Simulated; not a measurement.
## Electronic structure of LiNbO₃ in real space

```xyz
10
Lattice="-5.0253 0.0000 -0.0892 -1.1063 0.0000 4.9274 -2.5126 4.8160 -0.0446" Properties=species:S:1:pos:R:3 pbc="T T T"
Li   -2.9671    1.6517    2.4404
Li   -5.6771    3.1643    2.3531
Nb   -3.6534    3.3229    4.7012
Nb   -4.9909    1.4932    0.0923
O    -1.5356    0.0291    3.6400
O    -7.1087    4.7869    1.1536
O    -4.5529    1.9010    3.7445
O    -1.6281    1.9037    1.0714
O    -4.0914    2.9151    1.0490
O    -7.0162    2.9124    3.7222
```

Space group P-1; a cell that goes back to a database of computed crystals (as listed there, or changed since), not necessarily the ambient phase; not relaxed (largest force 1.8 eV/Å); computed pressure about −4 GPa in this cell; PAW files of the earlier set (soft_1).

Method: DFT PBEsol, scalar-relativistic, plane waves, PAW.

In a PAW calculation such maps are meaningful between the atoms, not at the nuclei.

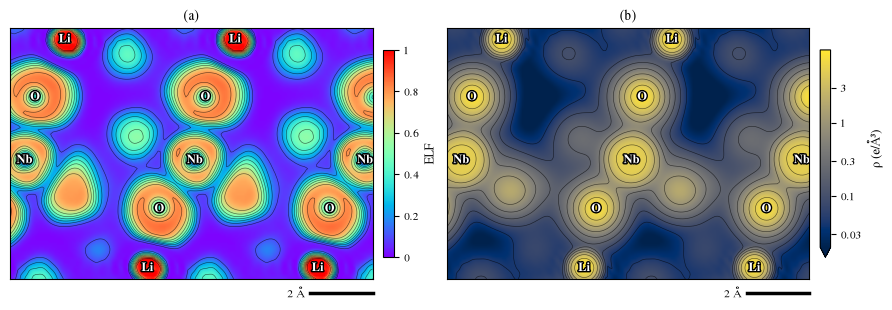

Figure 1. (a) electron localisation function; (b) valence electron density on the (11̄0) plane of the conventional cell.

Question: What does the map show?

Answer: The section cuts through Li, Nb and O sites.
Atoms just off the plane (O, 0.6 Å away) can leave unmarked features too.
Nb–O (1.93 Å): ρ at the midpoint is about 1.1 e/Å³; the ELF peaks at about 0.80 in the valence shell of O, 0.6 Å from its nucleus, and drops to about 0.30 between the two atoms (no shared electron pair shows on this line).
Li–O (1.93 Å): ρ at the midpoint is about 0.38 e/Å³; the ELF peaks at about 0.85 in the valence shell of O, 0.6 Å from its nucleus, and falls to about 0.05 next to Li; a closed-shell, largely ionic contact.
Nb–O (2.04 Å): the density is about 0.79 e/Å³ at the midpoint; the ELF peaks at about 0.80 in the valence shell of O, 0.6 Å from its nucleus, and drops to about 0.25 between the two atoms; no localised pair shows between them.
Li–O (2.07 Å): ρ is about 0.27 e/Å³ halfway; the ELF peaks at about 0.85 in the valence shell of O, 0.6 Å from its nucleus, and falls to about 0 next to Li (an ionic contact with no shared pair).
Between the atoms the lowest density in this plane is 0.01 e/Å³.
The features right at Li and Nb lie inside the PAW spheres, where the map follows smoothed inner orbitals and isn't to be read closely.

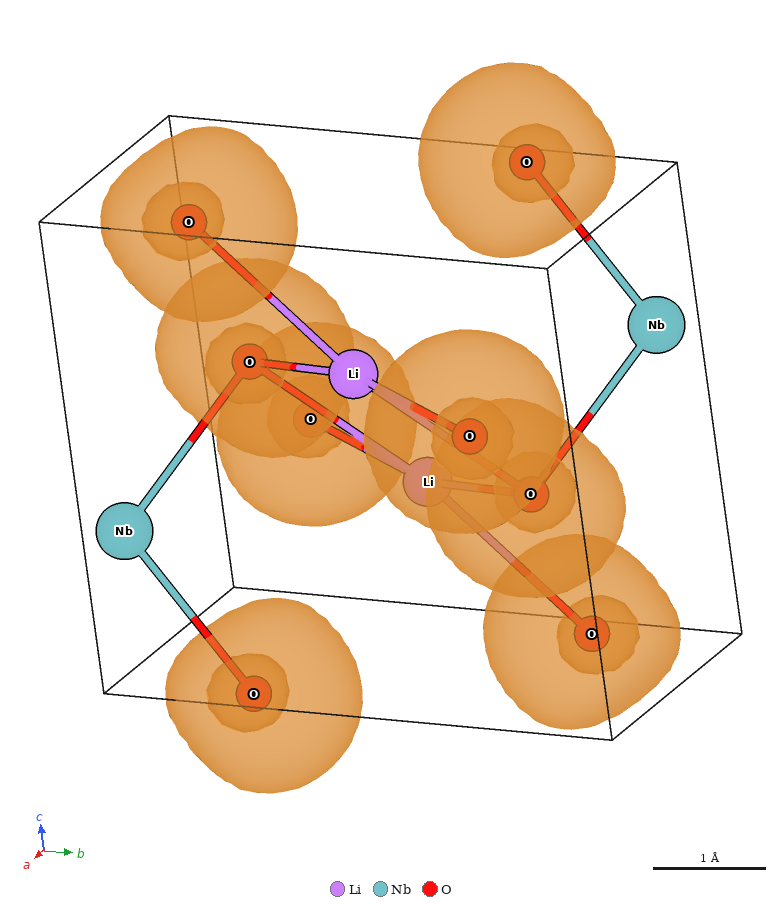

Figure 2. Isosurface of the electron localisation function at 0.7 (orange), seen slightly off an axis. Only the valence region is drawn (cores and ρ < 0.01 e/Å³ removed). Sticks mark near contacts.

Question: Identify the bonds, lone pairs and shells in this picture.

Answer: The surface consists of six regions wrapped around O (the valence shell of each), counted in one cell of 10 atoms. Any copies at cell faces, edges or corners count once.


Nb–O (1.92 Å): the ELF peaks at about 0.80 in the valence shell of O, 0.6 Å from its nucleus, and drops to about 0.30 between the two atoms; no shared electron pair shows on this line.

Question: Does the calculation make it a metal, or give it a gap?

Answer: It is gapped, with a Kohn–Sham gap of 3.2 eV at the computed k-points, an upper bound to the gap of this method.

Cost: the PBEsol single point behind this (10 atoms in its input) took 10 s on 4 threads of AMD EPYC 7R43 (Zen 3), with a peak memory of 0.9 GiB. Launch command: `dft run input.yaml --threads 4 --pin off --max-ram 8192MiB --backend cpu --events-out ev --progress --plain --runs-dir out`. The host was shared, and the program was a development build.
